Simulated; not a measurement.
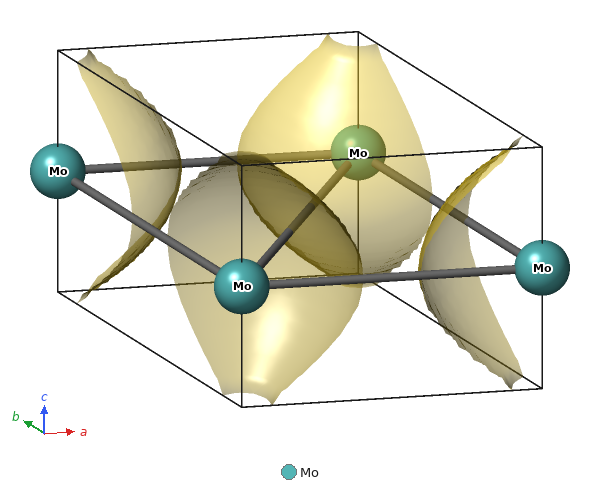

Figure 1: Mo. Isosurface of the valence charge density (pseudo) at 0.5 e/Å³ (yellow), seen at an oblique angle. Sticks mark near contacts.

Space group P6/mmm; a cell that goes back to a database of computed crystals (as listed there, or changed since), not necessarily the ambient phase; computed without spin polarisation.

Computed with an electronic-structure code, DFT PBEsol, scalar-relativistic, plane waves, PAW.

The density is the valence pseudo-density of a PAW calculation; it isn't the true density close to the nuclei.

Question: How is the density connected at this value?

Answer: At this value the density is joined into chains; it holds about 80 % of the electrons treated as valence (semicore included). It bridges the shortest Mo–Mo (2.49 Å) contact, where the density stays above the isovalue. It is pinched off along the shortest Mo–Mo (2.74 Å) contacts. On the grid the lowest density along these lines, outside the cores, is 0.58 e/Å³ (Mo–Mo, 2.49 Å) and 0.37 e/Å³ (Mo–Mo, 2.74 Å).

Question: Does the calculation give a band gap?

Answer: It is metallic or semimetallic at this level of theory: no gap opens.

A run of the PBEsol cell relaxation behind this took 16 s of wall time on 4 threads of Intel Xeon at 2.5 GHz (Skylake/Cascade Lake), with a peak memory of 0.41 GiB. Launch command: `dft run input.yaml --threads 4 --pin off --max-ram 9216MiB --backend cpu --events-out ev --progress --plain --runs-dir out`. The host was shared, so the time is rough. The program was a development build.
